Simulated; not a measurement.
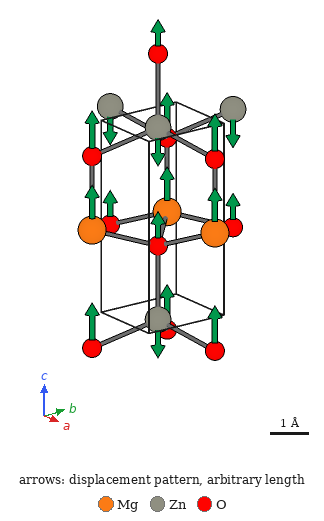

One vibrational mode of crystalline MgZnO$_{2}$ at the zone centre. Displacements are drawn as green arrows; their common scale and sign are arbitrary. The picture is a ball-and-stick view of the cell of the calculation, seen slightly off an axis.

The calculation used DFT PBE, scalar-relativistic, plane waves, PAW.

The input:
```yaml
crystal:
  lattice:
    - [3.2985272943, -2.9e-09, 0.0]
    - [-1.6492636446, 2.8566084333, 0.0]
    - [0.0, 0.0, 5.2029535561]
  atoms:
    - { symbol: Mg, position: [0.3333333333, 0.6666666667, 0.4968194042] }
    - { symbol: Zn, position: [0.6666666667, 0.3333333333, 0.0037418514] }
    - { symbol: O, position: [0.3333333333, 0.6666666667, 0.8824059271] }
    - { symbol: O, position: [0.6666666667, 0.3333333333, 0.3890328074] }
basis:
  ecutwfc: 420
kpoints:
  mp_grid: { grid: [12, 12, 6] }
hamiltonian:
  xc: pbe
scf:
  occupations: { method: fixed }
output:
  eigenvalues: true
phonons:
  method: dfpt
  dielectric: true
  rigid_motions: translations
  eigenvectors: true
  qmesh: [3, 3, 1]
  temperatures: { t_max: 1000, t_step: 100 }
  qpath:
    path:
      - [[0.0, 0.0, 0.0], [0.5, 0.0, 0.0], [0.33333333, 0.33333333, 0.0], [0.0, 0.0, 0.0], [0.0, 0.0, 0.5], [0.5, 0.0, 0.5], [0.33333333, 0.33333333, 0.5], [0.0, 0.0, 0.5]]
      - [[0.5, 0.0, 0.5], [0.5, 0.0, 0.0]]
      - [[0.33333333, 0.33333333, 0.5], [0.33333333, 0.33333333, 0.0]]
    npoints: 8
```

Run as
```bash
dft run input.yaml --threads 1 --pin off --max-ram 2560MiB --backend cpu --events-out ev --progress --plain --runs-dir out
```

Frequencies are those without the non-analytic (LO–TO) term.

What mode is this, and where does it lie in the spectrum?

This is the A₁ mode at 305 cm⁻¹, optical level 2 of 6, counted from below, infrared- and Raman-active by symmetry. The O (1b) and Mg and O (1c) sublattices move against the Zn sublattice, along c; it stretches the shortest O–Zn bonds (2.00 Å); the kinetic energy is shared as Zn 46 %, O 30 %, Mg 24 %. Its infrared intensity is 2.5 (D/Å)²/amu.

Cost: the PBE phonon run behind this needed 17 min on one thread of Arm Neoverse V2, with a peak memory of 1.4 GiB. The host was shared with other jobs. The program was a development build.
